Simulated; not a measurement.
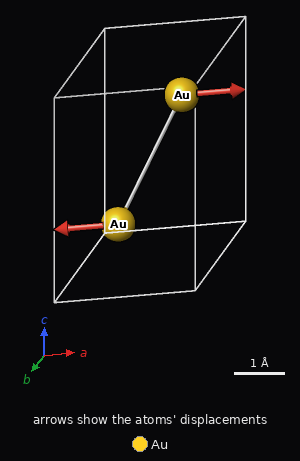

Normal modes of solid Au, space group P6₃/mmc (No. 194), at the zone centre. The optical levels lie at 34 (×2), 135 cm⁻¹. One mode is drawn. The red arrows give the relative displacements of the atoms. A ball-and-stick model of the conventional cell, seen from a free direction. Lengths and directions refer to the drawn axes.

All numbers below come from DFT r2SCAN, scalar-relativistic, plane waves, PAW. Settings: plane-wave cutoff 500 eV; k-point mesh 18 × 18 × 10; occupations fermi dirac; smearing width 0.15 eV; no spin polarisation.

The frequencies depend somewhat on the k-mesh and the smearing.

Question: To which level does it belong?

Answer: The level at 34 cm⁻¹. This is the E₂g mode (doubly degenerate; one member of the set is drawn), the lowest optical level, Raman-active by symmetry. All motion is along a; atoms of one kind move against one another, with no net shift of their sublattice.

Time and hardware: the r2SCAN phonon run behind this needed 16 min (wall time) on one thread of Intel Xeon 6975P-C (Granite Rapids), with a peak memory of 2.5 GiB. The host was shared with other jobs. The program was a development build.
